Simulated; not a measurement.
## Single-point calculation, with input and output: Si

System: Si (R-3m, 1 atom in the cell).
Method: DFT, LDA, plane waves, PAW.

The structure derives from a Materials Project entry.

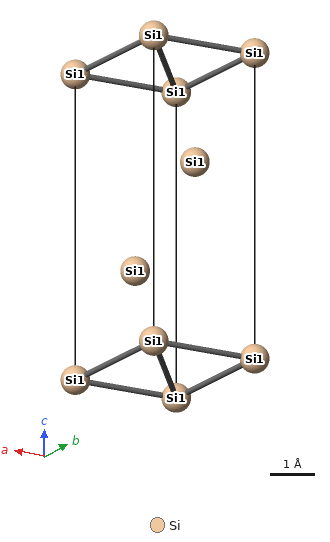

*The structure as given in the input (ball-and-stick view of the cell 3 times as large as that of the calculation, set on its symmetry axes, seen at an oblique angle; atoms are numbered from 1 in the order of the input).*

Input:
```yaml
crystal:
  lattice:
    - [0.4657738127, 2.169824347, 2.169824347]
    - [2.169824347, 0.4657738127, 2.169824347]
    - [2.169824347, 2.169824347, 0.4657738127]
  atoms:
    - { symbol: Si, position: [0.0, 0.0, 0.0], spin: 2.0 }
basis:
  ecutwfc: 420
kpoints:
  mp_grid: { grid: [24, 24, 24] }
hamiltonian:
  xc: lda
scf:
  occupations: { method: gaussian, width: 0.15 }
  max_iter: 80
output:
  forces: true
  eigenvalues: true
  stress: true
```

Machine: 1 CPU thread, shared host.

Launched with:
```bash
dft run input.yaml --threads 1 --pin off --max-ram 1228MiB --backend cpu --events-out ev --progress --plain --runs-dir out
```

Output:
```
Error: inconsistent input (magnetization.spin_polarized): false but per-atom `spin:`, `per_species`, `initial_magnetization`, `magnetic_field`, or `spin_locking` is set
```

Outcome:

| quantity | value |
| --- | --- |
| outcome | refused by the program |
| space group (tolerance 0.01 Å) | R-3m (166) |

This input holds a deliberate fault: a moment without spin polarisation (`magnetization` and `crystal.atoms[0].spin`). The program refused the input: “inconsistent input (magnetization.spin_polarized): false but per-atom `spin:`, `per_species`, `initial_magnetization`, `magnetic_field`, or `spin_locking` is set”

Run time: the run behind this lasted 0.01 s of wall time on one thread (processor not recorded). The program was a development build.
